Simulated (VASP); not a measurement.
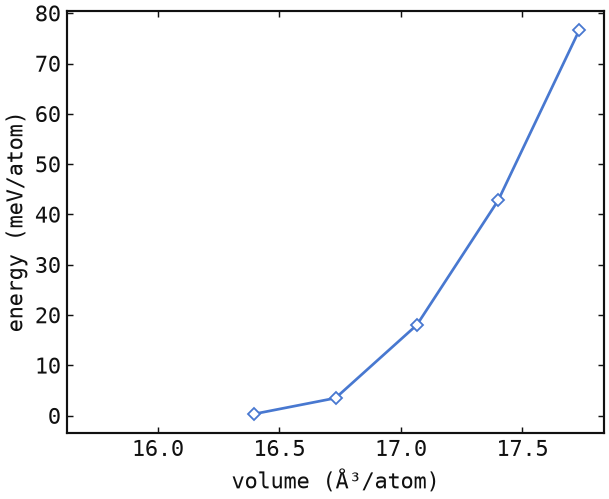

The plot gives the computed energy against volume for W, space group P-1 (No. 2).

Cell as given: a = 2.865 Å, b = 2.865 Å, c = 2.826 Å, α = 59.59°, β = 62.00°, γ = 61.17°; 1 atom.

Method: plane-wave DFT, no spin polarisation; energies at scaled volumes of the given cell, shape and fractions fixed, counted from the fit's minimum, third-order Birch-Murnaghan fit (VASP 6.6.1). Level: optB88-vdW.

k mesh 11×11×11; occupations Methfessel–Paxton; smearing width 0.1 eV; potentials VASP PAW PBE potentials, recommended; wave cutoff 520 eV.

The points at volume 15.73 Å³/atom and 16.06 Å³/atom are left out of the plot. What values does the calculation give there?

```json
{"volume (Å³/atom)": "15.73", "energy (meV/atom)": "33.38"}
{"volume (Å³/atom)": "16.06", "energy (meV/atom)": "9.83"}
```

Caveats: shape and atomic fractions are frozen while scaling, which makes layered, chain and framework solids too stiff.

The optB88-vdW equation of state behind this took 26 min of wall time on one MPI rank of AMD EPYC 7571. The host was shared, so the time is rough.
